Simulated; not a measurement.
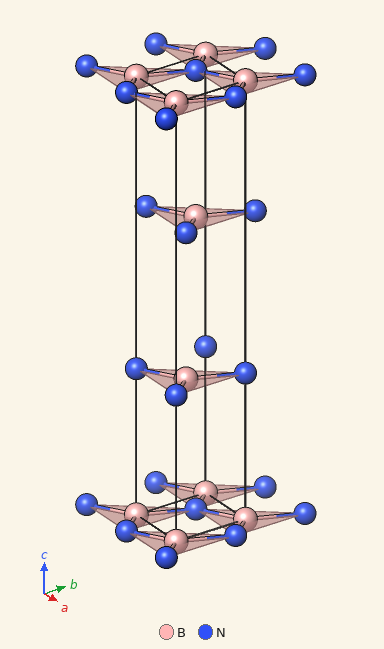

Polyhedral model, viewed slightly off an axis. The edges of the drawn cell (a repeat of the simulation cell) are marked. A few atoms beyond the faces are included.

BN, a = 2.50 Å, b = 2.50 Å, c = 10.29 Å, α = 90.04°, β = 90.00°, γ = 120.00°.

Computational set-up: unnamed code, DFT PBEsol, scalar-relativistic, plane waves, PAW, a basis cut at 420 eV, k-points about 0.26 Å⁻¹ apart, no spin polarisation.

Is it conducting or gapped at this level?

An insulator at this level, with a gap of 4.21 eV on the k-mesh (the true edges may lie between mesh points, so the gap can be somewhat smaller).

Give the high-frequency dielectric constant.

ε∞ averages 4.0.

The model was built from a structure listed in the Materials Project. Earlier steps of the study may have refined or changed the cell and positions. A calculation with the program used it as input.

The PBEsol phonon run behind this took 47 s of wall time on one thread of Intel Xeon 6975P-C (Granite Rapids), with a peak memory of 0.74 GiB. The host was shared with other jobs. The program was a development build.
